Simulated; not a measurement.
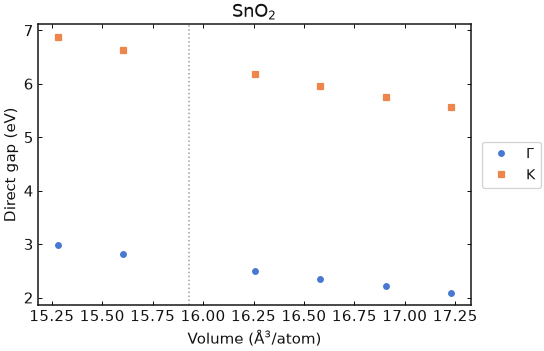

Direct gap at each named k point. One run is left out (dotted line).

System: SnO2, space group P6_3/mmc (No. 194), 6 atoms in the cell. The cell is scaled at fixed shape and fractional positions. At 16.25 Å³/atom, a = 3.231 Å, c = 10.791 Å (hexagonal axes). PBE, built-in PAW, no spin polarisation, no spin-orbit coupling, 9×9×3 k mesh, 420 eV cutoff.

| volume | Γ (eV) | K (eV) |
| --- | --- | --- |
| 15.28 Å³/atom | 2.98 | 6.87 |
| 15.60 Å³/atom | 2.81 | 6.63 |
| 16.25 Å³/atom | 2.50 | 6.18 |
| 16.58 Å³/atom | 2.36 | 5.96 |
| 16.91 Å³/atom | 2.22 | 5.76 |
| 17.23 Å³/atom | 2.10 | 5.56 |

**What does the missing run, at 15.93 Å³/atom, give?**

Fits through the other points against the logarithm of the volume give 2.65 eV at Γ (a parabola) and 6.41 eV at K (a straight line). The run itself gives 2.65 and 6.40 eV, within 0.01 eV of the estimates.

**What are the deformation potentials dE/d ln V?**

Straight lines against ln V have slopes of −7.4 eV at Γ and −10.9 eV at K.

The smallest gap over all k points computed is 2.50, 2.36, 2.23, 2.11, 1.99, 1.88 and 1.78 eV in turn; it lies up to 0.48 eV under the lowest value plotted. LDA, GGA and most meta-GGA functionals understate gaps. The usual form of SnO2 is rutile. A mesh with an odd division misses points of the zone boundary, where a smaller gap can lie.

Run times: 7 timed runs behind this (PBE single point; inputs of 6 atoms) needed 2.7 to 5.1 s of wall time each (median 3.3 s), on 2 threads of Intel Xeon at 2.5 GHz (Skylake/Cascade Lake). Launch command: `dft run input.yaml --threads 2 --pin off --max-ram 5120MiB --backend cpu --events-out ev --progress --plain --runs-dir out`. The hosts were shared, so the times are rough. The program was a development build.
